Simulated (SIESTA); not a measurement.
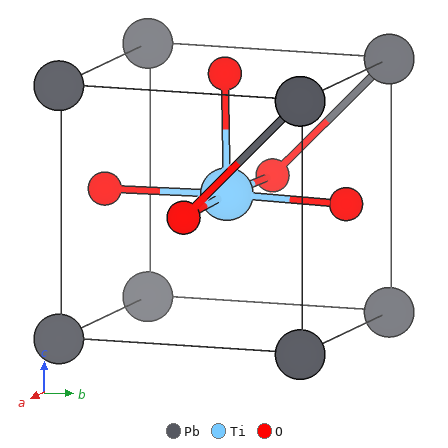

System: TiPbO₃, space group P1 (No. 1). The picture shows the conventional cell.

Starting cell:
```cif
data_structure
_symmetry_space_group_name_H-M 'P 1'
_symmetry_Int_Tables_number 1
_cell_length_a 3.9690
_cell_length_b 3.9690
_cell_length_c 3.9690
_cell_angle_alpha 90.000
_cell_angle_beta 90.000
_cell_angle_gamma 90.000
_cell_volume 62.53
loop_
_atom_site_label
_atom_site_type_symbol
_atom_site_fract_x
_atom_site_fract_y
_atom_site_fract_z
_atom_site_occupancy
Pb1 Pb 0.00748 0.99342 0.99525 1
Ti1 Ti 0.50395 0.50385 0.51467 1
O1 O 0.99577 0.50593 0.50395 1
O2 O 0.50259 0.49524 0.98980 1
O3 O 0.50440 0.99824 0.50542 1
```

Method: DFT in numerical atomic orbitals with pseudopotentials, no spin polarisation; energies at scaled volumes of the given cell, shape and fractions fixed, counted from the fit's minimum, third-order Birch-Murnaghan fit (SIESTA 5.4.2). Level: RGE2.

- k mesh: 7×7×7
- occupations: Fermi–Dirac
- smearing width: 0.05 eV
- potentials: SG15 1.2, converted to PSML or PseudoDojo by element
- program settings: basis DZP, mesh cutoff 800 Ry

Predict the energy and pressure against volume. The volume takes the values 11.75, 12.01, 12.26, 12.51, 12.76, 13.01, 13.26 Å³/atom.

A third-order Birch–Murnaghan fit gives V0 = 12.35 Å³/atom, B0 = 188 GPa and B′ = 4.8. The energy is 18.76 meV/atom at volume 11.75 Å³/atom and 33.70 meV/atom at 13.26 Å³/atom; the lowest computed point is at volume 12.26 Å³/atom (0.43 meV/atom). The pressure falls from 10.35 GPa at volume 11.75 Å³/atom to −11.11 GPa at 13.26 Å³/atom, and changes sign near 12.36 Å³/atom.

```
volume (Å³/atom)  energy (meV/atom)  pressure (GPa)
           11.75              18.76           10.35
           12.01               6.22            5.83
           12.26               0.43            1.60
           12.51               1.00           -2.25
           12.76               7.21           -5.62
           13.01              18.32           -8.54
           13.26              33.70          -11.11
```

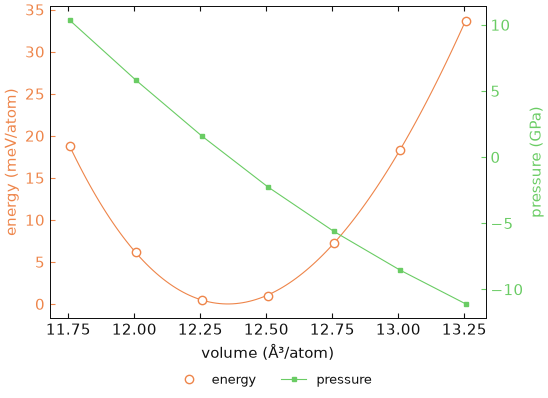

Note: mulliken charges of long orbitals; spin-orbit coupling left out, heavy elements; the atomic fractions, and in a volume scan the shape, are frozen while scaling, which makes layered, chain and framework solids too stiff.

Time and hardware: the RGE2 equation of state behind this (5 atoms in its input) needed 23 min of wall time on one thread of Arm Neoverse N1. The host was shared with other jobs.
